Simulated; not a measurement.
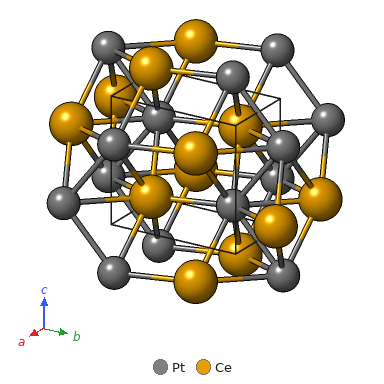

Ball-and-stick drawing of the structure, looking slightly off an axis. The edges of the simulation cell are marked. Bonded atoms from the next cells complete the picture.

```yaml
crystal:
  lattice:
    - [3.85824, 0.00000, 0.00000]
    - [1.92912, -5.38654, 0.00000]
    - [0.00000, 0.00000, -4.48605]
  atoms:
    - { symbol: Pt, position: [0.41400, 0.17200, 0.75000] }
    - { symbol: Pt, position: [0.58600, 0.82800, 0.25000] }
    - { symbol: Ce, position: [0.13620, 0.72760, 0.75000] }
    - { symbol: Ce, position: [0.86380, 0.27240, 0.25000] }
```

Method used: unnamed code, DFT, PAW plane waves, r2SCAN. It ran with a basis cut at 500 eV, a 5×5×5 grid in reciprocal space, Methfessel-Paxton smearing of 0.014 eV, no spin polarisation (a spin-restricted run, not always the ground state).

Q: How charged are the atoms, by the Bader scheme?

A: Ce +1.51 e; Pt -1.51 e.

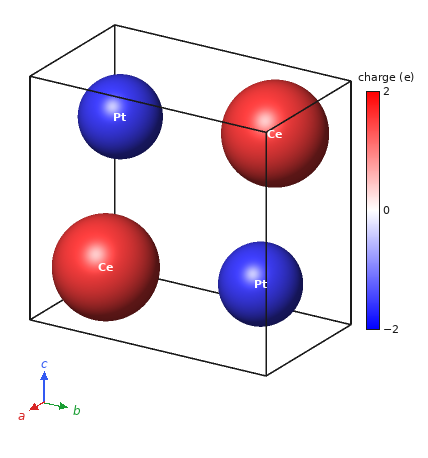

The atoms coloured by those charges.

The model is a structure as deposited in the Crystallography Open Database, scaled to 98.0 % of the listed volume; its atoms and cell weren't optimised. It was run through an electronic-structure code as a DFT input.

Time and hardware: the run behind this (4 atoms in its input) took 65 s (wall time) on one thread (processor not recorded). The program was a development build.
